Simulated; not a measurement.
## Li$_{2}$EuGeS$_{4}$: single-point calculation (part 1 of 2)

The run: single-point calculation of Li$_{2}$EuGeS$_{4}$ (I-42m, 16 atoms in the cell). Method and program: DFT PBEsol+U, scalar-relativistic, plane waves, PAW, Ueff = 6 eV on Eu f, spin-polarised.

The structure derives from an entry of the Crystallography Open Database. It belongs to a series of runs on one base structure; here: the perfect crystal in a cell of 16 atoms. Figures and captions count atoms from 1; the log counts them from 0 in places.

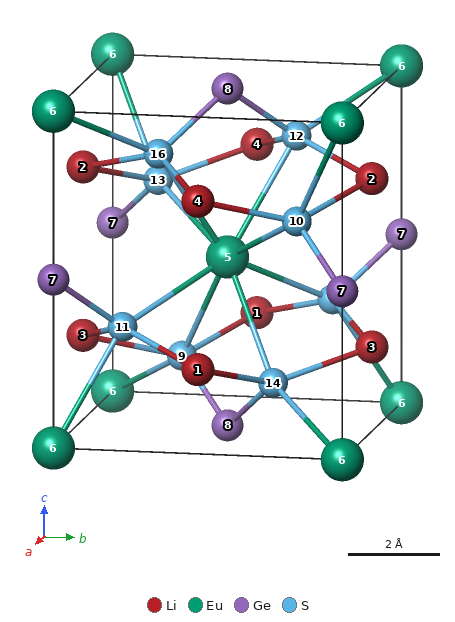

**Figure 1.** The structure (ball-and-stick view of the cell of the calculation, seen slightly off an axis; atoms are numbered from 1 in the order of the input). An atom can appear more than once, as a periodic image.

## Input
```yaml
crystal:
  lattice:
    - [6.504574165, 0.0, 0.0]
    - [0.0, 6.504574165, 0.0]
    - [0.0, 0.0, 7.5784292228]
  atoms:
    - { symbol: Li, position: [0.0, 0.5, 0.25] }
    - { symbol: Li, position: [0.5, 0.0, 0.75] }
    - { symbol: Li, position: [0.5, 0.0, 0.25] }
    - { symbol: Li, position: [0.0, 0.5, 0.75] }
    - { symbol: Eu, position: [0.5, 0.5, 0.5], spin: 7.57 }
    - { symbol: Eu, position: [0.0, 0.0, 0.0], spin: 7.57 }
    - { symbol: Ge, position: [0.0, 0.0, 0.5] }
    - { symbol: Ge, position: [0.5, 0.5, 0.0] }
    - { symbol: S, position: [0.301592934, 0.301592934, 0.1668112173] }
    - { symbol: S, position: [0.801592934, 0.801592934, 0.6668112173] }
    - { symbol: S, position: [0.801592934, 0.198407066, 0.3331887827] }
    - { symbol: S, position: [0.301592934, 0.698407066, 0.8331887827] }
    - { symbol: S, position: [0.198407066, 0.198407066, 0.6668112173] }
    - { symbol: S, position: [0.698407066, 0.698407066, 0.1668112173] }
    - { symbol: S, position: [0.198407066, 0.801592934, 0.3331887827] }
    - { symbol: S, position: [0.698407066, 0.301592934, 0.8331887827] }
basis:
  ecutwfc: 420
  xc_grid: 2
kpoints:
  mp_grid: { grid: [2, 2, 2], shift: [0.5, 0.5, 0.5] }
hamiltonian:
  xc: pbesol
  hubbard: { sites: [{ species: Eu, l: f, u_eff: 6.0 }] }
scf:
  occupations: { method: gaussian, width: 0.02 }
  lower_state_search: "off"
output:
  forces: true
  stress: true
  eigenvalues: true
  populations: true
  hubbard: { sites: [{ species: Eu, l: f }] }
  write_density: true
  write_potential: true
  elf: true
  volumetric_format: npy
magnetization:
  spin_polarized: true
```

Hardware: 8 threads of Arm Neoverse V1, 24 GiB of memory available, shared host.

Launch command:
```bash
dft run input.yaml --threads 8 --pin off --max-ram 14336MiB --backend cpu --events-out ev --progress --plain --runs-dir out
```

## What the program printed
```
Li: projections on atomic orbitals take those of the free atom 1s2 2s1, of charge +0.00 (hamiltonian.pseudopotentials.projection_atoms); the dataset's partial waves leave at most 8.9e-11 of an orbital's norm unspanned inside its sphere
Eu: projections on atomic orbitals take those of the free atom [Kr 4d10] 4f7 5s2 5p6 5d0 6s2, of charge +0.00 (hamiltonian.pseudopotentials.projection_atoms); the dataset's partial waves leave at most 1.0e-3 of an orbital's norm unspanned inside its sphere
Ge: projections on atomic orbitals take those of the free atom [Ar] 3d10 4s2 4p2, of charge +0.00 (hamiltonian.pseudopotentials.projection_atoms); the dataset's partial waves leave at most 1.2e-6 of an orbital's norm unspanned inside its sphere
S: projections on atomic orbitals take those of the free atom [Ne] 3s2 3p4, of charge +0.00 (hamiltonian.pseudopotentials.projection_atoms); the dataset's partial waves leave at most 1.6e-7 of an orbital's norm unspanned inside its sphere
Engine: dft, aarch64-unknown-linux-gnu
Pseudopotentials: kind: paw
Pseudopotential: Li, paw, valence charge 3, recommended cutoff 420 eV (normal), Li.paw
Pseudopotential: Eu, paw, valence charge 17, recommended cutoff 420 eV (normal), Eu.paw
Pseudopotential: Ge, paw, valence charge 14, recommended cutoff 420 eV (normal), Ge.paw
Pseudopotential: S, paw, valence charge 6, recommended cutoff 420 eV (normal), S.paw
Functional definition: PBEsol
  exchange = pbesol_x
  correlation = pbesol_c
Crystal: 16 atoms, lattice volume = 320.639 Å³
Basis set: ecut = 420 eV, 6285 PW (Γ), exchange–correlation on 90×90×108 points (8 copies of the dense FFT grid, shifted against one another)
Bands: 85, of which v1, the nominal top of the filled ones, is band 61 counted from 1 (60 counted from 0)
Symmetry: 16 space group operations
Space group: I-42m (ITA 121), of the structure as read, at distance tolerance 6.8e-5 Å
Magnetic group: BNS 121.327 (UNI 987), of the structure as read, at distance tolerance 6.8e-5 Å
k-points: 1 of 8 (time reversal used)
Non-local potential: Li, projectors of the file, l = 0: 3, l = 1: 2, l = 2: 1
Non-local potential: Eu, projectors of the file, l = 0: 3, l = 1: 2, l = 2: 2, l = 3: 3
Non-local potential: Ge, projectors of the file, l = 0: 2, l = 1: 2, l = 2: 3, l = 3: 1
Non-local potential: S, projectors of the file, l = 0: 2, l = 1: 2, l = 2: 2
PAW form: soft (Blöchl's): semilocal exchange-correlation on the pseudo side does not see the compensation charge
PAW frozen core: Eu, regenerated for the run's functional, and the local potential with it (the file was generated under x = pbe(κ = 0.804, μ = 0.2195149727645171), c = pbe(β = 0.06672455060314922))
PAW frozen core: Ge, regenerated for the run's functional, and the local potential with it (the file was generated under x = pbe(κ = 0.804, μ = 0.2195149727645171), c = pbe(β = 0.06672455060314922))
PAW frozen core: S, regenerated for the run's functional, and the local potential with it (the file was generated under x = pbe(κ = 0.804, μ = 0.2195149727645171), c = pbe(β = 0.06672455060314922))
PAW one-centre angular grid: Li, 110 points (default); XC on 64 Gauss nodes
PAW one-centre angular grid: Eu, 590 points (default); XC on 64 Gauss nodes
PAW one-centre angular grid: Ge, 590 points (default); XC on 64 Gauss nodes
PAW one-centre angular grid: S, 110 points (default); XC on 64 Gauss nodes
Initial density: superposition of atomic densities (chi_scale 0.1, normalization cell, long waves kept (reshape's long-wave potential 0.01 eV rms))
Starting moments: Σ|m| = 15.14 μB on 2 of 16 sites
Initial wavefunctions: pseudopotential atomic-orbital guess
Functional: x = pbesol(κ = 0.804, μ = 0.12345679012345678), c = pbesol(β = 0.046)
SCF iter   1: F=—  HF=-33746.522614 eV  |F-HF|=—  |Δ(HF+E_count)|=         —  Δρ=1.64e-1 (↑1.64e-1 ↓1.13e-1)  dr2=1.39e1  dr2_m=5.51e1  M=14.000 μB ∫|m|=14.962 μB  β_m=1.00  ethr=3.10e-3  ⟨swp⟩=6.5  Hψ=707  notcnv=0  defer=1
preconditioner: auto → Resta (q_TF=auto, 2.322 Å⁻¹)  ε∞=4.5  [insulator: Δε(μ)=3.065 eV  Ē_g=10.144 eV  σ=0.020 eV  W_gap=1.00  n_scr=80 (ndim 8)  ℏωp=19.0 eV  f_vac=0.000  D(μ)=0.00/eV (n_scr^D=0)  ε∞_Penn≈4.5]
spin=Collinear: Resta preconditioning applied to the charge; magnetization (m = ρ↑ − ρ↓) channel mixes plain (no charge-response kernel on spin).
SCF iter   2: F=—  HF=-33733.247523 eV  |F-HF|=—  |Δ(HF+E_count)|=    1.33e1  Δρ=3.69e-2 (↑3.69e-2 ↓1.65e-2)  dr2=4.45e0  dr2_m=1.42e0  M=14.000 μB ∫|m|=14.480 μB  β_m=1.00  ethr=3.10e-3  ⟨swp⟩=3.5  Hψ=411  notcnv=0  defer=23
SCF iter   3: F=—  HF=-33736.197476 eV  |F-HF|=—  |Δ(HF+E_count)|=    2.95e0  Δρ=7.22e-3 (↑7.22e-3 ↓5.91e-3)  dr2=5.57e-1  dr2_m=8.07e-3  M=14.000 μB ∫|m|=14.327 μB  β_m=1.00  ethr=3.10e-3  ⟨swp⟩=4.0  Hψ=436  notcnv=0  defer=23
SCF iter   4: F=—  HF=-33741.612178 eV  |F-HF|=—  |Δ(HF+E_count)|=    5.41e0  Δρ=2.34e-3 (↑2.34e-3 ↓2.16e-3)  dr2=4.72e-2  dr2_m=5.42e-3  M=14.000 μB ∫|m|=14.298 μB  β_m=0.30  ethr=4.57e-4  ⟨swp⟩=3.5  Hψ=337  notcnv=0  defer=23
SCF iter   5: F=—  HF=-33744.504480 eV  |F-HF|=—  |Δ(HF+E_count)|=    2.89e0  Δρ=2.69e-3 (↑2.49e-3 ↓2.69e-3)  dr2=2.01e-2  dr2_m=1.42e-2  M=14.000 μB ∫|m|=14.282 μB  β_m=0.30  ethr=3.87e-5  ⟨swp⟩=3.0  Hψ=306  notcnv=0  defer=23
Mixer restart at iter 5: flushing history
spin-set hold released at iteration 5 (site moments contracting): the magnetisation degrees of freedom join the quasi-Newton model from the next iteration; the mixer history was flushed
SCF iter   6: F=—  HF=-33745.682132 eV  |F-HF|=—  |Δ(HF+E_count)|=    1.18e0  Δρ=2.69e-3 (↑2.48e-3 ↓2.69e-3)  dr2=1.10e-2  dr2_m=1.67e-2  M=14.000 μB ∫|m|=14.275 μB  β_m=0.63  ethr=1.64e-5  ⟨swp⟩=2.5  Hψ=298  notcnv=0  defer=23
SCF iter   7: F=—  HF=-33746.815482 eV  |F-HF|=—  |Δ(HF+E_count)|=    1.13e0  Δρ=1.22e-3 (↑1.22e-3 ↓8.30e-4)  dr2=1.15e-3  dr2_m=2.96e-3  M=14.000 μB ∫|m|=14.265 μB  β_m=0.81  ethr=9.01e-6  ⟨swp⟩=3.5  Hψ=426  notcnv=0  defer=23
SCF iter   8: F=—  HF=-33746.818800 eV  |F-HF|=—  |Δ(HF+E_count)|=   3.32e-3  Δρ=2.22e-4 (↑9.10e-5 ↓2.22e-4)  dr2=2.24e-4  dr2_m=3.98e-5  M=14.000 μB ∫|m|=14.268 μB  β_m=0.88  ethr=9.46e-7  ⟨swp⟩=2.0  Hψ=280  notcnv=0  defer=23
SCF iter   9: F=—  HF=-33746.819006 eV  |F-HF|=—  |Δ(HF+E_count)|=   2.06e-4  Δρ=2.62e-4 (↑2.62e-4 ↓3.59e-5)  dr2=1.93e-4  dr2_m=5.20e-5  M=14.000 μB ∫|m|=14.268 μB  β_m=0.68  ethr=1.84e-7  ⟨swp⟩=2.0  Hψ=279  notcnv=0  defer=23
SCF iter  10: F=—  HF=-33746.818885 eV  |F-HF|=—  |Δ(HF+E_count)|=   1.21e-4  Δρ=3.46e-5 (↑3.46e-5 ↓3.01e-5)  dr2=2.07e-5  dr2_m=1.14e-7  M=14.000 μB ∫|m|=14.269 μB  β_m=0.84  ethr=1.58e-7  ⟨swp⟩=2.0  Hψ=304  notcnv=0  defer=23
SCF iter  11: F=—  HF=-33746.818717 eV  |F-HF|=—  |Δ(HF+E_count)|=   1.68e-4  Δρ=6.86e-6 (↑4.23e-6 ↓6.86e-6)  dr2=6.11e-7  dr2_m=1.77e-8  M=14.000 μB ∫|m|=14.269 μB  β_m=0.92  ethr=1.69e-8  ⟨swp⟩=2.0  Hψ=233  notcnv=0  defer=23
iter 12 met the thresholds in force, and the SCF goes on: an eigenvalue changes by 0.66 meV, over its tolerance of 0.50 meV (output.eigenvalues, Limitations)
SCF iter  12: F=-33746.818717 eV  HF=-33746.818717 eV  |F-HF|=1.25e-8  |Δ(HF+E_count)|=   4.76e-7  Δρ=2.46e-6 (↑2.46e-6 ↓1.57e-6)  dr2=3.60e-8  dr2_m=5.33e-9  M=14.000 μB ∫|m|=14.269 μB  β_m=0.89  ethr=8.20e-11  ⟨swp⟩=21.5  Hψ=1577  notcnv=0
iter 13 met the thresholds in force, and the SCF goes on: an eigenvalue changes by 0.52 meV, over its tolerance of 0.50 meV (output.eigenvalues, Limitations)
SCF iter  13: F=-33746.818717 eV  HF=-33746.818717 eV  |F-HF|=1.24e-8  |Δ(HF+E_count)|=   1.20e-8  Δρ=8.79e-7 (↑8.79e-7 ↓7.01e-7)  dr2=7.09e-9  dr2_m=1.79e-10  M=14.000 μB ∫|m|=14.269 μB  β_m=1.00  ethr=2.95e-11  ⟨swp⟩=6.0  Hψ=960  notcnv=0
Mixer restart at iter 13: flushing history
SCF iter  14: F=-33746.818717 eV  HF=-33746.818717 eV  |F-HF|=3.09e-8  |Δ(HF+E_count)|=   7.92e-9  Δρ=9.63e-7 (↑9.63e-7 ↓9.22e-7)  dr2=1.40e-8  dr2_m=4.83e-11  M=14.000 μB ∫|m|=14.269 μB  ethr=5.81e-12  ⟨swp⟩=7.5  Hψ=1004  notcnv=0
SCF 1 converged in 14 iterations: F = -33746.818717 eV  dr2 = 1.40e-8
  greatest PAW one-centre occupation: 1.000 electrons in one spin orbital (limit 2), on the Eu atom at site 5 (counted from 0), in its partial waves of l = 0
```

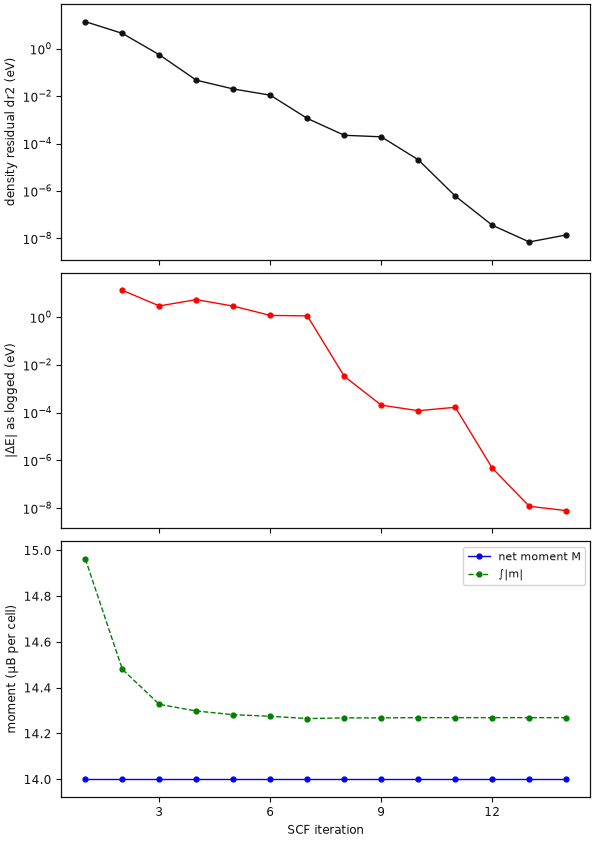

**Figure 2.** Convergence of the self-consistent field: density residual dr2, size of the energy change and magnetic moment against the SCF iteration. The residual falls almost steadily, with no more than small rises. The net moment stays at 14.0 μB per cell.

```
SCF converged after 14 iterations
an eigenvalue changed by more than its tolerance at an iteration that met the thresholds in force, so the SCF went on 2 times, its first undamped step at iteration 13: the last check found none over its tolerance
Magnetization: 14.0000 μB (68.0000 up, 54.0000 down)
Absolute magnetization: 14.2681 μB (∫|ρ↑−ρ↓|, with the PAW one-centre terms)
Spin contamination: 0.0160 ħ² per cell (⟨S²⟩ above its minimum at these occupations)
Per-site moments (μB) at R_I (Å): [(0.0005732665603602627, 1.002925018164837), (0.0005732665603602211, 1.0029250181648368), (0.0005732665603604452, 1.002925018164837), (0.0005732665603604233, 1.0029250181648368), (6.880990104687467, 1.2576120228193803), (6.880990104687467, 1.25761202281938), (0.0024208120171598773, 0.9158219766331956), (0.002420812017159433, 0.9158219766331959), (-0.01271213603112851, 0.9158219766331959), (-0.012712136031128475, 0.9158219766331956), (-0.012712136031128522, 0.9158219766331956), (-0.012712136031128442, 0.915821976633196), (-0.012712136031128786, 0.9158219766331956), (-0.012712136031128706, 0.9158219766331959), (-0.012712136031128684, 0.9158219766331956), (-0.012712136031128684, 0.915821976633196)]
Free energy (F): -33746.818717 eV
Harris-Foulkes:  -33746.818717 eV  (|F-HF|=3.09e-8)
Internal energy: -33746.818717 eV  (E = F + TS)
E sigma→0 (E₀):  -33746.818717 eV
Fermi energy:    7.129367 eV
--- Per-component energies (eV) ---
  E_band       = -790.683508
  E_kinetic    = 1869.792929
  E_local      = -11622.679581  (includes V_loc(G=0)·N_el)
  E_nonlocal   = 1910.863108
  E_hartree    = 4782.966376
  E_xc         = -1315.150134
  E_vxc        = -1291.026691  (∫ρ·V_xc dr)
  E_hubbard    = 0.208738  (on-site DFT+U / exact-exchange correction)
  E_vhub       = -41.541001  (the Hubbard potential's part of the band-sum identity)
  E_paw        = -21299.123945  (= ΣΔE_a)
  E_vpaw       = -1182.017345  (= ΣTr[D̂ρ^β])
  E_aug_tail   = 0.000658  (compensation charges beyond the density's cutoff)
  E_ewald      = -8077.201995
  E_core_change = 3.505129  (= ΣΔE_core)
  E_smearing   = -0.000000  (= −TS)
  E_closure    = 0.000000  (closes the sum)
  Σ components = -33746.818717   (vs F -33746.818717, Δ=0.00e0)
```

Time and hardware: the PBEsol+U single point behind this (16 atoms in its input) took 4.3 s of wall time on 8 threads of Arm Neoverse V1. The machine was shared with other jobs. The program was a development build.
